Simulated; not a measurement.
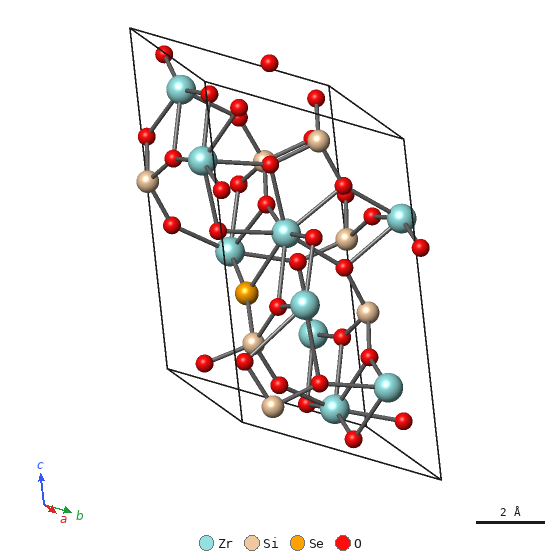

Ball-and-stick representation of a periodic structure, projected slightly off an axis. The lines enclose the supercell; boundary atoms appear with their images. The host is ZrSiO₄, in a cell of 36 sites, and the cell is neutral.

**Spot the defect.**

Selenium on an oxygen site (a substitutional impurity). It is bonded to two Zr and one Si (about 2.4 to 2.6 Å to Zr, 2.1 Å to Si). Not all metal-metal contacts are counted.

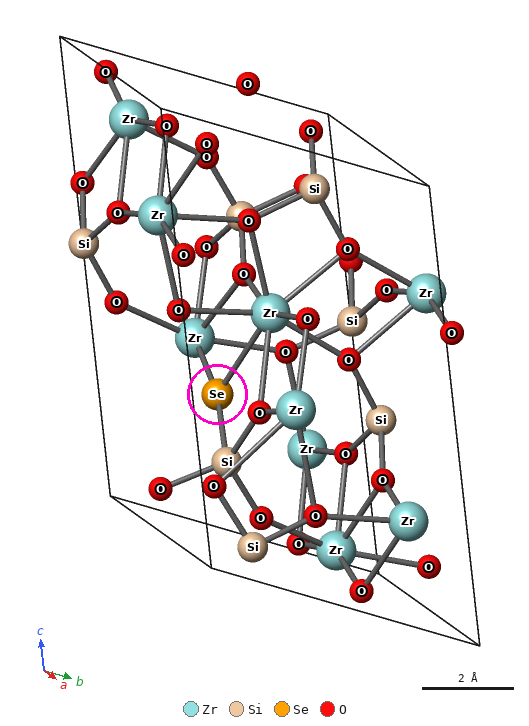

The same cell with a ring at the defect's site.

The atoms were relaxed in the host's cell with the program, DFT PBE, scalar-relativistic, plane waves, PAW.

The PBE relaxation behind this (36 atoms in its input) took 52 s (wall time) on 8 threads of Arm Neoverse V1, with a peak memory of 2 GiB. The machine was shared, and the program was a development build.
